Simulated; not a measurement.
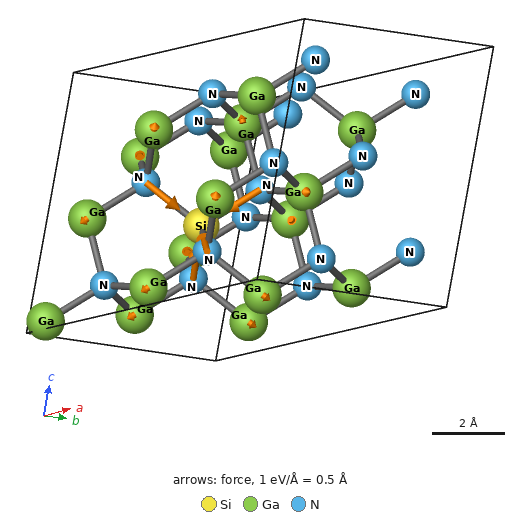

Starting geometry of a defect cell of composition Ga17SiN18 with the computed forces as orange arrows. Style: ball-and-stick. Shown: the cell of the calculation (origin shifted), from a free direction.

Theory: DFT PBE, scalar-relativistic, plane waves, PAW. Settings: plane-wave cutoff 420 eV; k-point mesh 2 × 2 × 2; occupations gaussian; smearing width 0.02 eV; mesh shifted by (0.5, 0.5, 0.5); collinear spin; atoms relaxed in a fixed cell; force threshold 0.03 eV/Å; at most 40 steps.

What follows when this structure is relaxed?

Answer. It isn't relaxed: the largest force vector, on N atoms, is 2.49 eV/Å. The atoms end up moving mostly along the starting forces (cosine between the two patterns 0.92). An N atom moves most: 0.17 Å along [−1 −1 −1]. By element the largest moves are N 0.17 Å, Ga 0.03 Å. Si stays in place. The cell stays as it was. Some distances before and after: N–Si 1.975 → 1.802 Å, Ga–N 1.967 → 2.038 Å, Ga–N 1.967 → 1.953 Å, Ga–N 1.967 → 1.978 Å. Bond angles that change, for instance: Ga–N–Ga 109.2° → 104.8°, Ga–N–Ga 109.8° → 105.7°, Si–N–Ga 109.8° → 113.8°. Over 4 accepted moves (5 points after the start) the energy falls by 1.043 eV per cell of the calculation. The largest force component goes from 2.4 to 0.0038 eV/Å. The line search rejected the trial step at point 2 of the run, counted from 0.

Limits of the set-up: the k-point mesh is coarse for a cell with partly filled bands; the periodic images lie only 7.7 Å apart, so the values are limited by the cell's size.

Timing: the PBE relaxation behind this (36 atoms in its input) needed 78 s (wall time) on 8 threads of Arm Neoverse V1, with a peak memory of 1.9 GiB. Launch command: `dft run input.yaml --threads 8 --pin off --max-ram 16384MiB --backend cpu --events-out ev --progress --plain --runs-dir out`. The host was shared, so the time is rough. The program was a development build.
